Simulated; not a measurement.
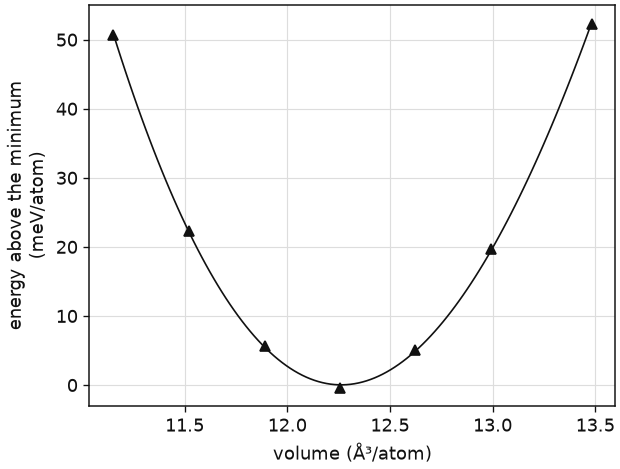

The figure shows the energy above the minimum against volume.

Calculation: third-order Birch-Murnaghan fit to density functional energies at scaled volumes of the given relaxed cell, shape and atoms relaxed at each volume (as far as symmetry leaves them free); energies count from the fitted minimum; plane waves with PAW datasets, Γ-centred k mesh. Level: r2SCAN, collinear spin. The state reached is ferromagnetic.

For which of these solids was it computed?
A. MnGa₄, Im-3m (No. 229)
B. Fe, P6_3/mmc (No. 194)
C. MnPt₃, Pm-3m (No. 221)

Answer. B, Fe: energy above the minimum from −0.4 meV/atom to 52.3 meV/atom, V0 12.26 Å³/atom, B0 151 GPa. The others give: MnGa₄, energy above the minimum from 0.0 meV/atom to 97.3 meV/atom, V0 17.07 Å³/atom, B0 99.1 GPa; MnPt₃, energy above the minimum from 0.1 meV/atom to 198.8 meV/atom, V0 14.93 Å³/atom, B0 226 GPa.

For Fe, limits of the calculation: pressure derivative unusual; state may not be the lowest.

For MnGa₄, limits of the calculation: state may not be the lowest.

For MnPt₃, limits of the calculation: state may not be the lowest.

Cost: 23 of the runs behind this (inputs of 2 to 5 atoms) needed 39 s to 5.7 min of wall time each (median 2.9 min), on one thread of various Intel Xeon processors. The hosts were shared, so the times are rough. The program was a development build.
